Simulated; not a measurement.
System: Hf$_{2}$S (slab).

The calculation's input:

```
crystal:
  lattice:
    - [3.3881782109, 0.0, 0.0]
    - [-1.6940891055, 2.9342484032, 0.0]
    - [0.0, 0.0, 30.3322879559]
  atoms:
    - { symbol: Hf, position: [0.3333333333, 0.6666666667, 0.2472612686] }
    - { symbol: S, position: [0.0, 0.0, 0.3054046994] }
    - { symbol: Hf, position: [0.3333333333, 0.6666666667, 0.3635481302] }
    - { symbol: Hf, position: [0.6666666667, 0.3333333333, 0.4418565692] }
    - { symbol: S, position: [0.0, 0.0, 0.5] }
    - { symbol: Hf, position: [0.6666666667, 0.3333333333, 0.5581434308] }
    - { symbol: Hf, position: [0.3333333333, 0.6666666667, 0.6364518698] }
    - { symbol: S, position: [0.0, 0.0, 0.6945953006] }
    - { symbol: Hf, position: [0.3333333333, 0.6666666667, 0.7527387314] }
basis:
  ecutwfc: 420
kpoints:
  mp_grid: { grid: [12, 12, 1] }
hamiltonian:
  xc: pbe
scf:
  occupations: { method: gaussian, width: 0.1 }
output:
  forces: true
  stress: true
  eigenvalues: true
  write_density: true
  write_potential: true
  elf: true
  volumetric_format: npy
efield:
  axis: 3
  dipole_correction: true
  ramp_width: 0.04
```

Run with:

```sh
dft run input.yaml --threads 1 --pin off --max-ram 2560MiB --backend cpu --events-out ev --progress --plain --runs-dir out
```

Not relaxed (largest force component 0.3 eV/Å).

Computed with DFT PBE, scalar-relativistic, plane waves, PAW.

**What can the converged valence pseudo-density and electron localisation function tell about the bonding?**

Hf–S (2.63 Å): ρ at the midpoint is about 0.35 e/Å³; the ELF peaks at about 0.85 in the valence shell of S, 0.8 Å from its nucleus, and is about 0.25 at the midpoint (no localised pair shows between them).
Hf–Hf (3.08 Å): ρ is about 0.21 e/Å³ halfway; the ELF is about 0.25 at the midpoint: no localised pair shows between them.

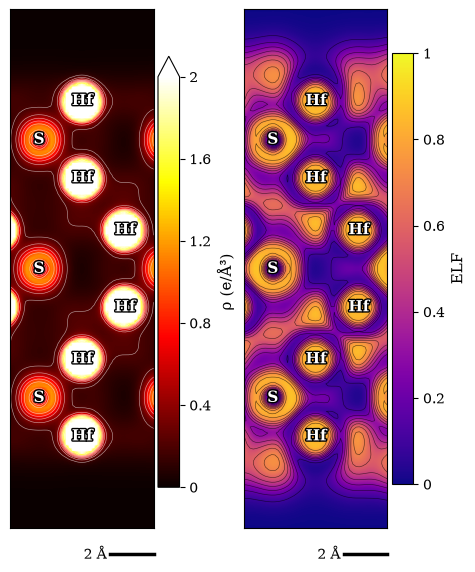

Computed valence pseudo-density and electron localisation function on the (110) plane of the calculation cell, a cut from vacuum to vacuum, in this order. 

Time and hardware: the PBE single point behind this (9 atoms in its input) needed 83 s on one thread of Arm Neoverse V2, with a peak memory of 0.74 GiB. The host was shared with other jobs. The program was a development build.
